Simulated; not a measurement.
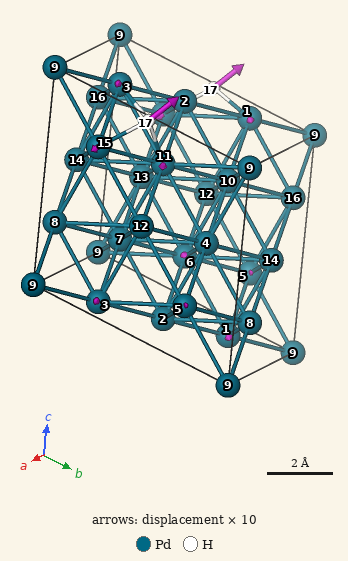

A relaxation of a defect cell of composition HPd16. The starting structure is drawn; purple arrows show the displacements, magnified 10 times.

Style: ball-and-stick. Shown: the cell of the calculation, slightly off an axis.

Case: H interstitial, charge +0, atoms relaxed.

Method: DFT PBE, scalar-relativistic, plane waves, PAW. Settings: plane-wave cutoff 420 eV; k-point mesh 4 × 4 × 4; occupations gaussian; smearing width 0.1 eV; mesh shifted by (0.5, 0.5, 0.5); no spin polarisation; atoms relaxed in a fixed cell; force threshold 0.02 eV/Å; at most 60 steps.

> Atoms of which element are displaced furthest, and by how much?

Hydrogen: up to 0.12 Å, against 0.03 Å for palladium.

> What did the optimiser do to the structure, and how much energy did it gain?

Over 4 geometry steps the energy falls by 29.9 meV per cell of the calculation. The largest force component goes from 0.49 to 0.0039 eV/Å. The atom that moves furthest is H17 (0.12 Å roughly along [1 3 3]). Largest moves by element: H 0.12 Å, Pd 0.03 Å. The cell stays as it was. Some distances before and after: Pd15–H17 1.836 → 1.982 Å, Pd5–H17 2.107 → 2.003 Å, Pd11–H17 1.939 → 1.989 Å, Pd11–Pd15 2.788 → 2.818 Å. Among the angles between lasting bonds that change: Pd1–H17–Pd3 171.9° → 179.3°, Pd11–H17–Pd15 95.2° → 90.4°, Pd5–H17–Pd6 85.1° → 89.6°.

Limits of the set-up: the periodic images lie only 6.8 Å apart, so the values are limited by the cell's size.

Cost: the PBE relaxation behind this (17 atoms in its input) took 1.9 min of wall time on 8 threads of Intel Xeon at 2.7 GHz, with a peak memory of 2.3 GiB. The command was `dft run input.yaml --threads 8 --pin off --max-ram 20480MiB --backend cpu --events-out ev --progress --plain --runs-dir out`. The host was shared, and the program was a development build.
